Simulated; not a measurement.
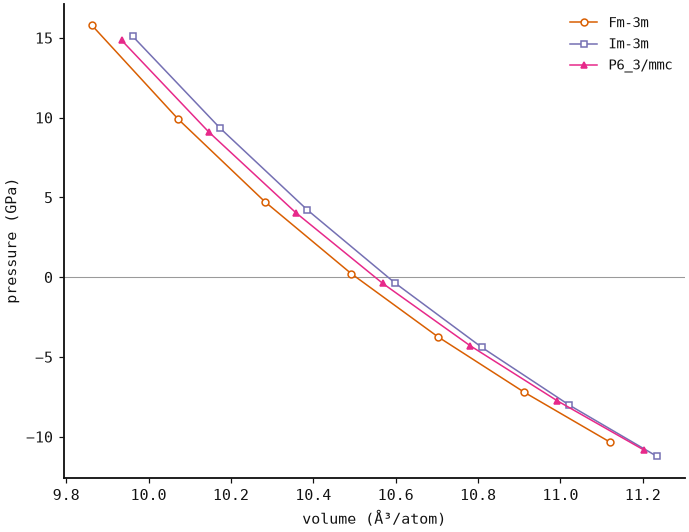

The picture above shows the pressure against volume, with one curve for each structure, for Ni.

Method: all-electron LAPW DFT, collinear spins; energies at scaled volumes of the given cell, shape and fractions fixed, counted from the fit's minimum, third-order Birch-Murnaghan fit. Level: r2SCAN, collinear spin.

occupations Fermi–Dirac; smearing width 0.05 eV; potentials all electron LAPW, scalar relativistic.

Settings that differ: Fm-3m: k mesh 13×13×13; Im-3m: k mesh 13×13×13; P6_3/mmc: k mesh 12×12×7.

Give the values behind the plot as a table.

Fm-3m:
| volume (Å³/atom) | pressure (GPa) |
| --- | --- |
| 9.86 | 15.78 |
| 10.07 | 9.89 |
| 10.28 | 4.73 |
| 10.49 | 0.22 |
| 10.70 | −3.73 |
| 10.91 | −7.21 |
| 11.12 | −10.36 |

Im-3m:
| volume (Å³/atom) | pressure (GPa) |
| --- | --- |
| 9.96 | 15.09 |
| 10.17 | 9.34 |
| 10.39 | 4.21 |
| 10.60 | −0.35 |
| 10.81 | −4.41 |
| 11.02 | −8.02 |
| 11.23 | −11.22 |

P6_3/mmc:
| volume (Å³/atom) | pressure (GPa) |
| --- | --- |
| 9.93 | 14.84 |
| 10.15 | 9.10 |
| 10.36 | 4.04 |
| 10.57 | −0.40 |
| 10.78 | −4.29 |
| 10.99 | −7.74 |
| 11.20 | −10.84 |

Time and hardware: 3 timed runs behind this (r2SCAN equation of state) took 1.7 to 9.3 min of wall time each, on 2 threads of various AMD EPYC, Arm Neoverse and Intel Xeon processors. The hosts were shared, and the program was a development build.
